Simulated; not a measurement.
# Fe$_{2}$O$_{3}$: what the fields show

```xyz
30
Lattice="5.0380 0.0000 0.0000 -2.5190 4.3630 0.0000 0.0000 0.0000 13.7720" Properties=species:S:1:pos:R:3 pbc="T T T"
Fe    2.5190    1.4543    2.5978
Fe    0.0000    2.9087    7.1886
Fe    0.0000    0.0000   11.7792
Fe    0.0000    2.9087    4.2882
Fe    0.0000    0.0000    8.8788
Fe    2.5190    1.4543   13.4694
Fe    0.0000    0.0000    1.9928
Fe    2.5190    1.4543    6.5834
Fe    0.0000    2.9087   11.1742
Fe    0.0000    2.9087    0.3026
Fe    0.0000    0.0000    4.8932
Fe    2.5190    1.4543    9.4838
O     3.2896    2.7890    1.1476
O     0.7705    4.2434    5.7384
O     0.7706    1.3347   10.3290
O     3.2896    0.1197    1.1476
O     0.7705    1.5741    5.7384
O    -1.7484    3.0284   10.3290
O     0.9779    1.4543    1.1476
O    -1.5411    2.9087    5.7384
O     3.4969    0.0000   10.3290
O     1.7484    3.0284    3.4430
O     1.7485    0.1197    8.0336
O    -0.7706    1.5741   12.6244
O    -0.7706    1.3347    3.4430
O     1.7485    2.7890    8.0336
O    -0.7706    4.2434   12.6244
O     1.5411    0.0000    3.4430
O     4.0601    1.4543    8.0336
O     1.5411    2.9087   12.6244
```

Space group R-3c; not relaxed (largest force 0.9 eV/Å); computed pressure about −13 GPa in this cell; the SCF solution may not be the lowest one; the program warned that another magnetic order may lie lower; spin-polarised.

Computed with Kohn-Sham DFT of a periodic cell, PBEsol, built-in PAW.

Core electrons are frozen (PAW), and the valence fields are smoothed inside the atomic spheres.

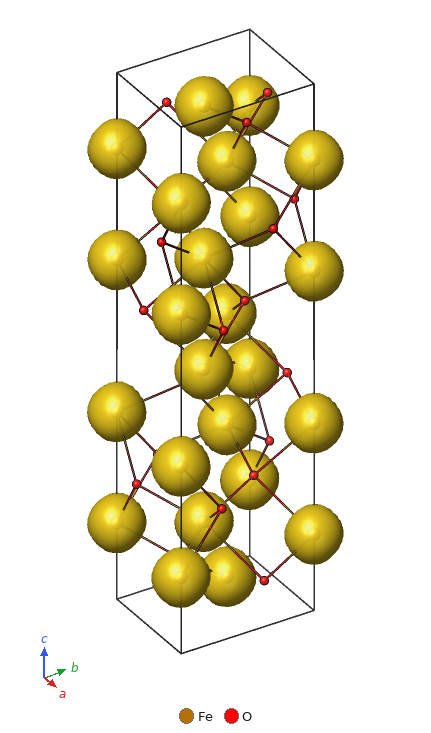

Figure 1. Isosurface of the spin density at +0.4 e/Å³ (yellow), seen slightly off an axis. Sticks mark near contacts.

> Describe the spin distribution.

The largest spin moments sit on Fe: +2.9 μB (×12) in one cell of 30 atoms, with smaller moments on other sites: O (up to +0.16 μB): parallel main moments (a ferromagnetic arrangement) in this solution. The cell of the calculation (10 atoms) carries 13.7 μB of net spin moment.

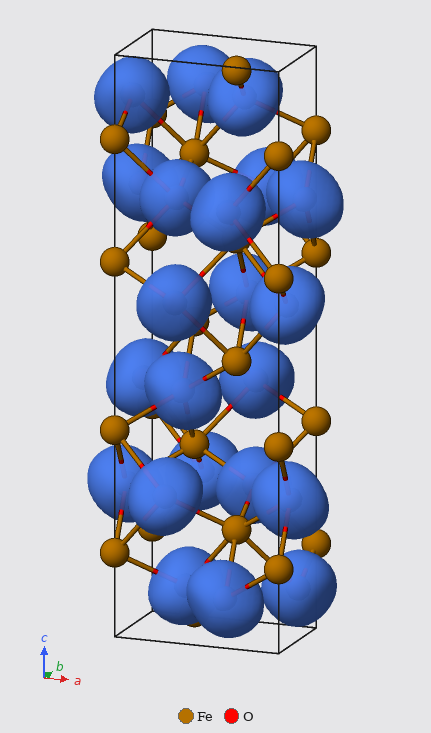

Figure 2. Isosurface of the ELF at 0.6 (blue), seen slightly off an axis. Core shells and regions of very low density are left out. Sticks mark near contacts.

> Describe the localisation domains.

The surface consists of 18 regions wrapped around O (the valence shell of each), counted in one cell of 30 atoms. Regions shared between cells count once. Profiles from the grid: Fe–O (1.95 Å): the ELF peaks at about 0.85 in the valence shell of O, 0.6 Å from its nucleus, and is about 0.20 at the midpoint; no localised pair shows between them. Fe–O (2.12 Å): the ELF peaks at about 0.85 in the valence shell of O, 0.6 Å from its nucleus, and is about 0.15 at the midpoint; no shared electron pair shows on this line.

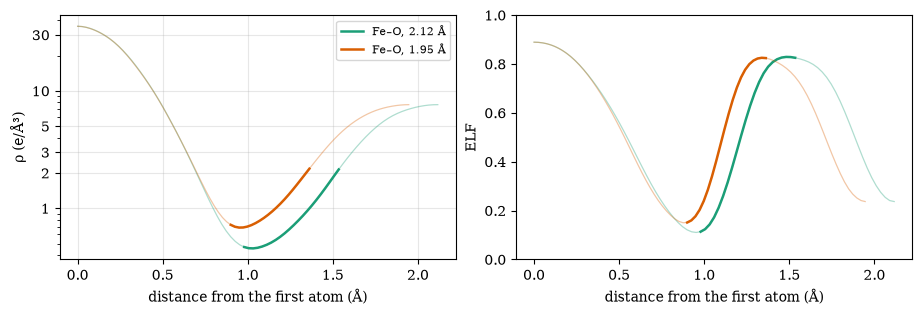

Figure 3. Valence charge density (pseudo) and ELF along straight lines between neighbouring atoms. Thin, pale parts lie inside the atomic spheres.

> What can be read from the curves?

Fe–O (2.12 Å): the density is about 0.46 e/Å³ at the midpoint; the ELF peaks at about 0.85 in the valence shell of O, 0.6 Å from its nucleus, and is about 0.15 at the midpoint: no shared electron pair shows on this line.
Fe–O (1.95 Å): ρ at the midpoint is about 0.69 e/Å³; the ELF peaks at about 0.85 in the valence shell of O, 0.6 Å from its nucleus, and is about 0.20 at the midpoint; no localised pair shows between them.

Run time: the PBEsol band structure behind this (10 atoms in its input) took 18 s of wall time on 4 threads of Intel Xeon 6975P-C (Granite Rapids), with a peak memory of 0.96 GiB. The command was `dft run input.yaml --threads 4 --pin off --max-ram 11264MiB --backend cpu --events-out ev --progress --plain --runs-dir out`. The host was shared, and the program was a development build.
